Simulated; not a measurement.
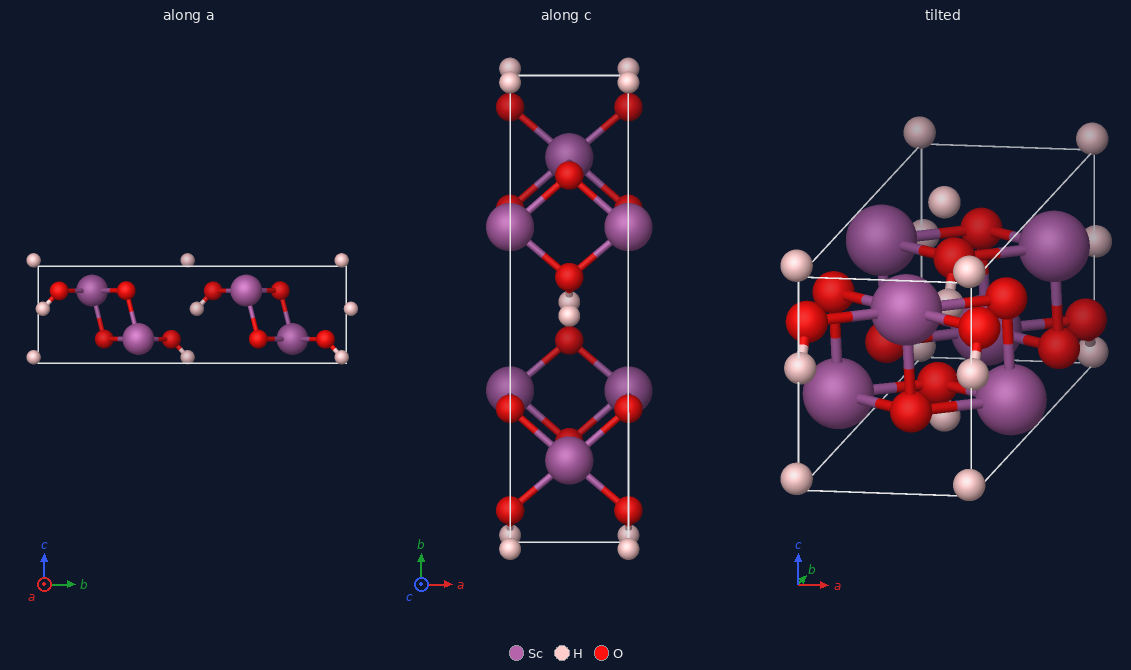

We look at a ball-and-stick model of the crystal along the a axis, along the c axis and slightly off an axis. The lines enclose the conventional unit cell; boundary atoms appear with their images.

Pairs joined by sticks: H–O up to 1.27 Å, O–Sc up to 2.65 Å (cut-off distances).

What composition does the cell have?

Answer. ScHO2. The cell holds 4 Sc, 4 H, 8 O, counting shared atoms by their share.

Identify the Bravais lattice.

Answer. Base-centred orthorhombic.

Space group?

Answer. Cmc2_1 (No. 36), with Sc on 4a, H on 4a, O on 4a and O on 4a.

Give the coordination environment of H.

Answer. Each H has one O.

How far does the bonding extend?

Answer. The contacts within bonding distance build ScHO2 layers parallel to (010).

The starting point was a structure listed in the Materials Project. A relaxation with DFT, PBE-D3(BJ), plane waves, PAW gave the geometry drawn.

The PBE-D3(BJ) relaxation behind this (8 atoms in its input) needed 20 s on 4 threads of AMD EPYC 9R45 (Zen 5), with a peak memory of 0.57 GiB. The host was shared, and the program was a development build.
